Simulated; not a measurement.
# ZrO2: random displacements, part 2 of 2

Aim: for ZrO2, see what random moves of the atoms cost.

DFT PBE, scalar-relativistic, plane waves, PAW. The steps go on from the part before.

## (11) Changed: n_extra_bands 16, mixing.algorithm anderson, mixing.beta 0.3, mixing.ndim 4

Input file input.yaml:

```yaml
crystal:
  lattice:
    - [3.5961, 0.0, 0.0]
    - [0.0, 3.5961, 0.0]
    - [0.0, 0.0, 5.177]
  atoms:
    - { symbol: Zr, position: [-0.0240161175, -0.0284741241, 0.0061740384] }
    - { symbol: Zr, position: [0.5080885354, 0.5344286844, 0.5210802164] }
    - { symbol: O, position: [-0.0044215185, 0.5396120301, 0.1918779477] }
    - { symbol: O, position: [-0.0117048088, 0.455536311, 0.7123092425] }
    - { symbol: O, position: [0.5210308021, -0.0204215505, 0.27308068] }
    - { symbol: O, position: [0.5110231072, 0.0193186492, 0.795477875] }
basis:
  ecutwfc: 420
kpoints:
  mp_grid: { grid: [6, 6, 6] }
hamiltonian:
  xc: pbe
scf:
  occupations: { method: gaussian, width: 0.05 }
  n_extra_bands: 16
  mixing: { algorithm: anderson, beta: 0.3, ndim: 4 }
output:
  forces: true
  eigenvalues: true
  stress: true
```

The run is started by

```bash
dft run input.yaml --threads 2 --pin off --max-ram 5120MiB --backend cpu --events-out ev --progress --plain --runs-dir out
```

The log of the run (excerpt; [...] marks lines left out):

```text
Warning: RAYON_NUM_THREADS=2 ignored (pool sized by the plan → 2); use --threads N
scf.n_extra_bands = 16 over 24 filled bands (N_el = 48.0): the run solves 40 bands
[...]
Pseudopotentials: kind: paw
Pseudopotential: Zr, paw, valence charge 12, recommended cutoff 420 eV (normal), Zr.paw
Pseudopotential: O, paw, valence charge 6, recommended cutoff 420 eV (normal), O.paw
Functional definition: PBE
[...]
Crystal: 6 atoms, lattice volume = 66.949 Å³
Basis set: ecut = 420 eV, 1297 PW (Γ), exchange–correlation on 50×50×72 points (8 copies of the dense FFT grid, shifted against one another)
Bands: 40, of which v1, the nominal top of the filled ones, is band 24 counted from 1 (23 counted from 0)
Symmetry: 1 space group operations
Space group: P1 (ITA 1), of the structure as read, at distance tolerance 4.1e-5 Å
k-points: 112 of 216 (time reversal used)
[...]
SCF converged after 8 iterations
Stability not checked: this state was not tested for a lower state beside it, because the mixer in use, unlike msr1, does not test its closes by its own steps (another_mixer; see scf.mixing.algorithm and scf.lower_state_search)
Free energy (F): -10646.567277 eV
[...]
E sigma→0 (E₀):  -10646.567277 eV
Fermi energy:    13.510593 eV
[...]
--- Forces (eV/Å), atoms counted from 1 ---
  atom   1  Zr     1.20590439     3.43717861    -0.77132473
  atom   2  Zr    -0.44718415    -0.71298028    -1.36890825
  atom   3  O      0.58074290    -4.93469919     2.59765588
  atom   4  O      1.16509396     1.86490668    -1.03309756
  atom   5  O     -0.88354628     1.92211307     1.88809686
  atom   6  O     -1.62102261    -1.57652972    -1.31237681
[...]
--- Stress (GPa, compression-positive) ---
       14.522304      -1.267032       3.120845
       -1.267031      14.360939     -11.569714
        3.120845     -11.569712      11.498394
  P = ⅓ Tr σ = 13.4605 GPa (134.605 kbar)
--- Band table (eV; the first three rows and the last of 112) ---
[...]
```

Wall time 11 s (2 threads of Intel Xeon Platinum 8259CL at 2.50GHz (Skylake/Cascade Lake), shared host); peak memory 0.54 GiB.

| run | ending | energy change | pressure (GPa) | gap (eV) | force (eV/Å) | cycles | time |
| --- | --- | --- | --- | --- | --- | --- | --- |
| step 10 | converged | 0 | 13.5 | 3.62 | 5.61 | 7 | 9.3 s |
| variant | converged | 0.0 meV/atom | 13.5 | 3.62 | 5.61 | 8 | 11 s |

With the changed band count and mixing the energy agrees within 0.5 meV/atom. Cost: 8 SCF cycles against 7.

## (12) At rms move = 0.184 Å

Input file input.yaml:

```yaml
crystal:
  lattice:
    - [3.541475582, -0.1369229913, 0.1174949316]
    - [-0.1369229913, 3.6025726341, 0.0027434685]
    - [0.1691474822, 0.0039495388, 5.5784280412]
  atoms:
    - { symbol: Zr, position: [0.0434727458, 0.0432826616, -0.0146217387] }
    - { symbol: Zr, position: [0.4951870993, 0.4768969904, 0.5206754754] }
    - { symbol: O, position: [-0.0264086212, 0.4634830175, 0.2228649267] }
    - { symbol: O, position: [-0.0394042613, 0.5195215463, 0.6958981341] }
    - { symbol: O, position: [0.5476686214, 0.015430899, 0.2688231726] }
    - { symbol: O, position: [0.4794844159, -0.018615115, 0.80636003] }
basis:
  ecutwfc: 420
kpoints:
  mp_grid: { grid: [6, 6, 6] }
hamiltonian:
  xc: pbe
scf:
  occupations: { method: gaussian, width: 0.05 }
output:
  forces: true
  stress: true
  eigenvalues: true
```

The run is started by

```bash
dft run input.yaml --threads 2 --pin off --max-ram 5120MiB --backend cpu --events-out ev --progress --plain --runs-dir out
```

The log of the run (excerpt; [...] marks lines left out):

```text
Warning: RAYON_NUM_THREADS=2 ignored (pool sized by the plan → 2); use --threads N
[...]
Pseudopotentials: kind: paw
Pseudopotential: Zr, paw, valence charge 12, recommended cutoff 420 eV (normal), Zr.paw
Pseudopotential: O, paw, valence charge 6, recommended cutoff 420 eV (normal), O.paw
Functional definition: PBE
[...]
Crystal: 6 atoms, lattice volume = 70.996 Å³
Basis set: ecut = 420 eV, 1367 PW (Γ), exchange–correlation on 48×50×80 points (8 copies of the dense FFT grid, shifted against one another)
Bands: 30, of which v1, the nominal top of the filled ones, is band 24 counted from 1 (23 counted from 0)
Symmetry: 1 space group operations
Space group: P1 (ITA 1), of the structure as read, at distance tolerance 4.1e-5 Å
k-points: 112 of 216 (time reversal used)
[...]
SCF iter   1: F=—  HF=-10644.982710 eV  |F-HF|=—  |Δ(HF+E_count)|=         —  Δρ=5.73e-3  dr2=1.70e-2  ethr=1.77e-3  ⟨swp⟩=5.0  Hψ=14069  notcnv=0
[...]
SCF iter   8: F=-10644.981165 eV  HF=-10644.981165 eV  |F-HF|=1.63e-8  |Δ(HF+E_count)|=   6.48e-8  Δρ=7.05e-6  dr2=2.79e-8  ethr=2.08e-10  ⟨swp⟩=6.8  Hψ=11516  notcnv=0
[...]
SCF converged after 8 iterations
Free energy (F): -10644.981165 eV
[...]
E sigma→0 (E₀):  -10644.981165 eV
Fermi energy:    13.220609 eV
[...]
--- Forces (eV/Å), atoms counted from 1 ---
  atom   1  Zr    -5.11081045    -0.33322192     5.54018758
  atom   2  Zr     0.00432376     0.28434673    -5.02000425
  atom   3  O      2.40313334     2.63726876    -1.50772147
  atom   4  O      1.63811143    -0.77411935     1.20470624
  atom   5  O     -2.88136924    -2.04002271     2.76582428
  atom   6  O      3.94664052     0.22577637    -2.98299337
[...]
--- Stress (GPa, compression-positive) ---
       27.474158      12.072387     -11.478786
       12.072386       2.630732       3.151979
      -11.478789       3.151980     -15.703976
  P = ⅓ Tr σ = 4.8003 GPa (48.003 kbar)
--- Band table (eV; the first three rows and the last of 112) ---
[...]
```

Wall time 9.7 s (2 threads of Intel Xeon Platinum 8259CL at 2.50GHz (Skylake/Cascade Lake), shared host); peak memory 0.5 GiB.

## (13) Changing settings: lower_state_search standard

Changes to input.yaml since step 12:

```diff
@@ -20,5 +20,6 @@
   occupations: { method: gaussian, width: 0.05 }
+  lower_state_search: standard
 output:
   forces: true
+  eigenvalues: true
   stress: true
-  eigenvalues: true
```

The run is started by

```bash
dft run input.yaml --threads 2 --pin off --max-ram 5120MiB --backend cpu --events-out ev --progress --plain --runs-dir out
```

The log of the run (excerpt; [...] marks lines left out):

```text
Warning: RAYON_NUM_THREADS=2 ignored (pool sized by the plan → 2); use --threads N
[...]
Pseudopotentials: kind: paw
Pseudopotential: Zr, paw, valence charge 12, recommended cutoff 420 eV (normal), Zr.paw
Pseudopotential: O, paw, valence charge 6, recommended cutoff 420 eV (normal), O.paw
Functional definition: PBE
[...]
Crystal: 6 atoms, lattice volume = 70.996 Å³
Basis set: ecut = 420 eV, 1367 PW (Γ), exchange–correlation on 48×50×80 points (8 copies of the dense FFT grid, shifted against one another)
Bands: 30, of which v1, the nominal top of the filled ones, is band 24 counted from 1 (23 counted from 0)
Symmetry: 1 space group operations
Space group: P1 (ITA 1), of the structure as read, at distance tolerance 4.1e-5 Å
k-points: 112 of 216 (time reversal used)
[...]
SCF iter   1: F=—  HF=-10644.982710 eV  |F-HF|=—  |Δ(HF+E_count)|=         —  Δρ=5.73e-3  dr2=1.70e-2  ethr=1.77e-3  ⟨swp⟩=5.0  Hψ=14069  notcnv=0
[...]
SCF iter   8: F=-10644.981165 eV  HF=-10644.981165 eV  |F-HF|=1.63e-8  |Δ(HF+E_count)|=   6.48e-8  Δρ=7.05e-6  dr2=2.79e-8  ethr=2.08e-10  ⟨swp⟩=6.8  Hψ=11516  notcnv=0
[...]
SCF converged after 8 iterations
Free energy (F): -10644.981165 eV
[...]
E sigma→0 (E₀):  -10644.981165 eV
Fermi energy:    13.220609 eV
[...]
--- Forces (eV/Å), atoms counted from 1 ---
  atom   1  Zr    -5.11081045    -0.33322192     5.54018758
  atom   2  Zr     0.00432376     0.28434673    -5.02000425
  atom   3  O      2.40313334     2.63726876    -1.50772147
  atom   4  O      1.63811143    -0.77411935     1.20470624
  atom   5  O     -2.88136924    -2.04002271     2.76582428
  atom   6  O      3.94664052     0.22577637    -2.98299337
[...]
--- Stress (GPa, compression-positive) ---
       27.474158      12.072387     -11.478786
       12.072386       2.630732       3.151979
      -11.478789       3.151980     -15.703976
  P = ⅓ Tr σ = 4.8003 GPa (48.003 kbar)
--- Band table (eV; the first three rows and the last of 112) ---
[...]
```

Run time: 9.4 s. Hardware: 2 threads of Intel Xeon Platinum 8259CL at 2.50GHz (Skylake/Cascade Lake), shared host; peak memory 0.5 GiB.

| run | ending | energy change | pressure (GPa) | gap (eV) | force (eV/Å) | cycles | time |
| --- | --- | --- | --- | --- | --- | --- | --- |
| step 12 | converged | 0 | 4.8 | 1.59 | 7.54 | 8 | 9.7 s |
| variant | converged | 0.0 meV/atom | 4.8 | 1.59 | 7.54 | 8 | 9.4 s |

The changed input (search for lower states) leaves the energy the same to the digits printed.

## (14) rms move = 0.589 Å

Input file input.yaml:

```yaml
crystal:
  lattice:
    - [3.5833874896, 0.0245089849, 0.0458849281]
    - [0.0245089849, 3.5539139147, -0.019041]
    - [0.0660566372, -0.0274117119, 5.1987470218]
  atoms:
    - { symbol: Zr, position: [0.1607610819, -0.0109306658, 0.0545397178] }
    - { symbol: Zr, position: [0.5448581697, 0.4612567497, 0.4741584539] }
    - { symbol: O, position: [-0.142930352, 0.5197837262, 0.0728347455] }
    - { symbol: O, position: [-0.0656960994, 0.6050774845, 0.7563163404] }
    - { symbol: O, position: [0.4991979385, 0.0693696101, 0.2537487076] }
    - { symbol: O, position: [0.5038092612, -0.1445569048, 0.8884020347] }
basis:
  ecutwfc: 420
kpoints:
  mp_grid: { grid: [6, 6, 6] }
hamiltonian:
  xc: pbe
scf:
  occupations: { method: gaussian, width: 0.05 }
output:
  forces: true
  stress: true
  eigenvalues: true
```

The run is started by

```bash
dft run input.yaml --threads 2 --pin off --max-ram 5120MiB --backend cpu --events-out ev --progress --plain --runs-dir out
```

The log of the run (excerpt; [...] marks lines left out):

```text
[...]
SCF converged after 7 iterations
Free energy (F): -10630.625230 eV
[...]
E sigma→0 (E₀):  -10630.625230 eV
Fermi energy:    14.122679 eV
[...]
--- Forces (eV/Å), atoms counted from 1 ---
  atom   1  Zr   -25.57887644     3.23953136    -2.46491330
  atom   2  Zr     1.57081245     5.89156511     5.35070382
  atom   3  O      1.34225770    -2.76766067     7.97249099
  atom   4  O      3.48055225    -3.69897976   -10.30906897
  atom   5  O      9.97011336    -1.85992608    12.80558571
  atom   6  O      9.21521601    -0.80461881   -13.35470042
[...]
--- Stress (GPa, compression-positive) ---
      109.765293     -10.627005       1.431464
      -10.627006      57.973973      29.662121
        1.431468      29.662118      93.614451
  P = ⅓ Tr σ = 87.1179 GPa (871.179 kbar)
--- Band table (eV; the first three rows and the last of 112) ---
[...]
```

Run time: 9.5 s. Hardware: 2 threads of Intel Xeon Platinum 8259CL at 2.50GHz (Skylake/Cascade Lake), shared host; peak memory 0.49 GiB.

## (15) Variant: chi_scale 0.0

Changes to input.yaml since step 14:

```diff
@@ -20,5 +20,6 @@
   occupations: { method: gaussian, width: 0.05 }
+  initial_density: { chi_scale: 0.0 }
 output:
   forces: true
+  eigenvalues: true
   stress: true
-  eigenvalues: true
```

The run is started by

```bash
dft run input.yaml --threads 2 --pin off --max-ram 5120MiB --backend cpu --events-out ev --progress --plain --runs-dir out
```

The log of the run (excerpt; [...] marks lines left out):

```text
Warning: RAYON_NUM_THREADS=2 ignored (pool sized by the plan → 2); use --threads N
[...]
Pseudopotentials: kind: paw
Pseudopotential: Zr, paw, valence charge 12, recommended cutoff 420 eV (normal), Zr.paw
Pseudopotential: O, paw, valence charge 6, recommended cutoff 420 eV (normal), O.paw
Functional definition: PBE
[...]
Crystal: 6 atoms, lattice volume = 66.190 Å³
Basis set: ecut = 420 eV, 1283 PW (Γ), exchange–correlation on 48×48×72 points (8 copies of the dense FFT grid, shifted against one another)
Bands: 30, of which v1, the nominal top of the filled ones, is band 24 counted from 1 (23 counted from 0)
Symmetry: 1 space group operations
Space group: P1 (ITA 1), of the structure as read, at distance tolerance 4.0e-5 Å
k-points: 112 of 216 (time reversal used)
[...]
SCF iter   1: F=—  HF=-10640.684689 eV  |F-HF|=—  |Δ(HF+E_count)|=         —  Δρ=2.36e-1  dr2=4.33e1  ethr=3.10e-3  ⟨swp⟩=5.9  Hψ=12914  notcnv=0
[...]
SCF iter  11: F=-10630.625230 eV  HF=-10630.625230 eV  |F-HF|=1.39e-8  |Δ(HF+E_count)|=   1.24e-7  Δρ=1.09e-5  dr2=9.32e-8  ethr=2.08e-10  ⟨swp⟩=5.7  Hψ=15269  notcnv=0
[...]
SCF converged after 11 iterations
Free energy (F): -10630.625230 eV
[...]
E sigma→0 (E₀):  -10630.625230 eV
Fermi energy:    14.122680 eV
[...]
--- Forces (eV/Å), atoms counted from 1 ---
  atom   1  Zr   -25.57886736     3.23953235    -2.46504196
  atom   2  Zr     1.57077943     5.89164725     5.35075108
  atom   3  O      1.34229431    -2.76769709     7.97250172
  atom   4  O      3.48053802    -3.69897949   -10.30910471
  atom   5  O      9.97004262    -1.85983987    12.80552185
  atom   6  O      9.21514426    -0.80465472   -13.35463483
[...]
--- Stress (GPa, compression-positive) ---
      109.765175     -10.626946       1.432043
      -10.626945      57.973974      29.662166
        1.432038      29.662169      93.614841
  P = ⅓ Tr σ = 87.1180 GPa (871.180 kbar)
--- Band table (eV; the first three rows and the last of 112) ---
[...]
```

Wall time 13 s (2 threads of Intel Xeon Platinum 8259CL at 2.50GHz (Skylake/Cascade Lake), shared host); peak memory 0.48 GiB.

| run | ending | energy change | pressure (GPa) | gap (eV) | force (eV/Å) | cycles | time |
| --- | --- | --- | --- | --- | --- | --- | --- |
| step 14 | converged | 0 | 87.1 | 0.44 | 25.90 | 7 | 9.5 s |
| variant | converged | 0.0 meV/atom | 87.1 | 0.44 | 25.90 | 11 | 13 s |

With the changed start the energy agrees within 0.5 meV/atom. Cost: 11 SCF cycles against 7, 13 s against 9.5 s.

## (16) At rms move = 0.337 Å

Input file input.yaml:

```yaml
crystal:
  lattice:
    - [3.6704342105, -0.0307174742, 0.0212057433]
    - [-0.0307174742, 3.6551969441, 0.0074223905]
    - [0.0305281091, 0.0106853858, 5.2638114948]
  atoms:
    - { symbol: Zr, position: [-0.0870302562, 0.0411827467, -0.0099018365] }
    - { symbol: Zr, position: [0.5116389782, 0.4976974409, 0.4880508654] }
    - { symbol: O, position: [0.0286315785, 0.5151390636, 0.1891160591] }
    - { symbol: O, position: [-0.0059504384, 0.5979267676, 0.6502012638] }
    - { symbol: O, position: [0.5035393477, -0.1128947666, 0.3569252209] }
    - { symbol: O, position: [0.5491707902, -0.0390512522, 0.8256084273] }
basis:
  ecutwfc: 420
kpoints:
  mp_grid: { grid: [6, 6, 6] }
hamiltonian:
  xc: pbe
scf:
  occupations: { method: gaussian, width: 0.05 }
output:
  forces: true
  stress: true
  eigenvalues: true
```

The run is started by

```bash
dft run input.yaml --threads 2 --pin off --max-ram 5120MiB --backend cpu --events-out ev --progress --plain --runs-dir out
```

The log of the run (excerpt; [...] marks lines left out):

```text
Warning: RAYON_NUM_THREADS=2 ignored (pool sized by the plan → 2); use --threads N
[...]
Pseudopotentials: kind: paw
Pseudopotential: Zr, paw, valence charge 12, recommended cutoff 420 eV (normal), Zr.paw
Pseudopotential: O, paw, valence charge 6, recommended cutoff 420 eV (normal), O.paw
Functional definition: PBE
[...]
Crystal: 6 atoms, lattice volume = 70.612 Å³
Basis set: ecut = 420 eV, 1395 PW (Γ), exchange–correlation on 50×50×72 points (8 copies of the dense FFT grid, shifted against one another)
Bands: 30, of which v1, the nominal top of the filled ones, is band 24 counted from 1 (23 counted from 0)
Symmetry: 1 space group operations
Space group: P1 (ITA 1), of the structure as read, at distance tolerance 4.1e-5 Å
k-points: 112 of 216 (time reversal used)
[...]
SCF iter   1: F=—  HF=-10641.577163 eV  |F-HF|=—  |Δ(HF+E_count)|=         —  Δρ=6.83e-3  dr2=2.19e-2  ethr=1.77e-3  ⟨swp⟩=5.9  Hψ=14323  notcnv=0
[...]
SCF iter   7: F=-10641.577532 eV  HF=-10641.577532 eV  |F-HF|=6.49e-8  |Δ(HF+E_count)|=   1.25e-6  Δρ=1.09e-5  dr2=8.34e-8  ethr=2.08e-10  ⟨swp⟩=5.0  Hψ=14004  notcnv=0
[...]
SCF converged after 7 iterations
Free energy (F): -10641.577532 eV
[...]
E sigma→0 (E₀):  -10641.577532 eV
Fermi energy:    12.650198 eV
[...]
--- Forces (eV/Å), atoms counted from 1 ---
  atom   1  Zr    11.45247632    -0.59943567     5.74460231
  atom   2  Zr    -0.69489508   -12.30864329     5.99106288
  atom   3  O     -1.31313254    -1.12305022    -1.62476466
  atom   4  O      1.53717240    -2.00674014     2.42638508
  atom   5  O      0.48581368    15.87517177    -7.86091179
  atom   6  O    -11.46774006     0.16268446    -4.67665104
[...]
--- Stress (GPa, compression-positive) ---
       41.755784       3.287641      22.762691
        3.287642      42.698957     -10.282313
       22.762688     -10.282315      36.976280
  P = ⅓ Tr σ = 40.4770 GPa (404.770 kbar)
--- Band table (eV; the first three rows and the last of 112) ---
[...]
```

It took 11 s on 2 threads of Intel Xeon Platinum 8259CL at 2.50GHz (Skylake/Cascade Lake), shared host; peak memory 0.5 GiB.

## (17) Results of the scan

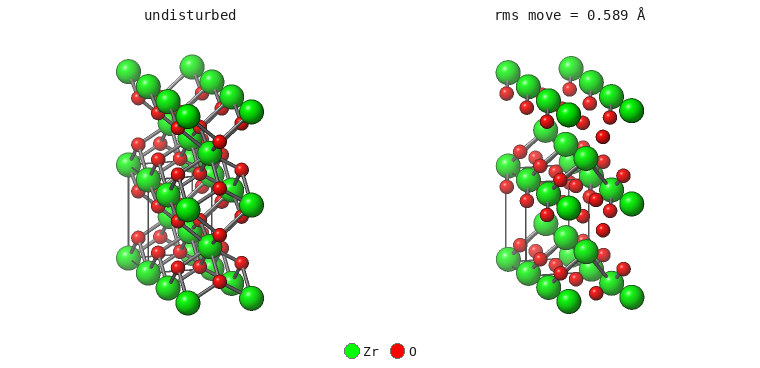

The undisturbed cell and the costliest point of the scan, at one scale, with neighbouring cells.

All points in order; energies are free energies above the reference cell:

```
rms move (Å)  ΔE (meV/atom)  largest force (eV/Å)  shortest distance (Å)  pressure (GPa)  gap on the mesh (eV)
       0.000            0.0                  0.04                   2.08             5.3                  4.03
       0.040           16.6                  1.51                   2.02             6.2                  3.82
       0.040           12.2                  1.21                   2.02             6.3                  3.98
       0.054          143.0                  1.79                   1.98            34.8                  4.14
       0.149          206.1                  5.61                   1.83            13.5                  3.62
       0.184          470.5                  7.54                   1.81             4.8                  1.59
       0.311          653.2                  7.35                   1.81            12.9                  2.61
       0.337         1037.7                 17.72                   1.58            40.5                  3.55
       0.589         2863.1                 25.90                   1.55            87.1                  0.44
```

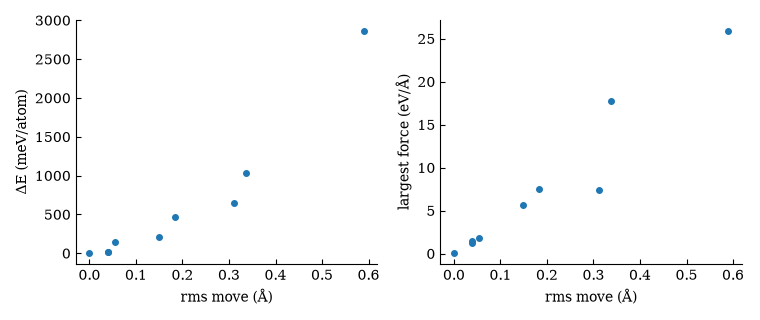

ΔE and largest force along the scan.

## (18) What came out

This closing draws on all 2 parts.

| quantity | value |
| --- | --- |
| costliest cell | 2863.1 meV/atom at an rms move of 0.589 Å |
| step 7, run with chi_scale 0.0 (against step 6) | 0.0 meV/atom |
| step 9, run with basis.precision f64, mp_grid.shift [0.5, 0.5, 0.5], dr2_threshold 1.0e-08, eigensolver.kind davidson (against step 8) | 0.0 meV/atom; the gap on the mesh goes from 3.98 to 4.30 eV |
| step 11, run with n_extra_bands 16, mixing.algorithm anderson, mixing.beta 0.3, mixing.ndim 4 (against step 10) | 0.0 meV/atom |
| step 13, run with lower_state_search standard (against step 12) | 0.0 meV/atom |
| step 15, run with chi_scale 0.0 (against step 14) | 0.0 meV/atom |

The cost runs from 12.2 to 2863.1 meV/atom. Energy over the square of the rms move lies between 6.7 and 48.1 eV/Å² per atom; a harmonic solid under isotropic random moves would keep it roughly constant, while strain and close contacts change it. The gap on the mesh stays between 0.44 and 4.14 eV. Where forces pass 15 eV/Å atoms stand far too close, the PAW spheres overlap strongly and those numbers are rough.
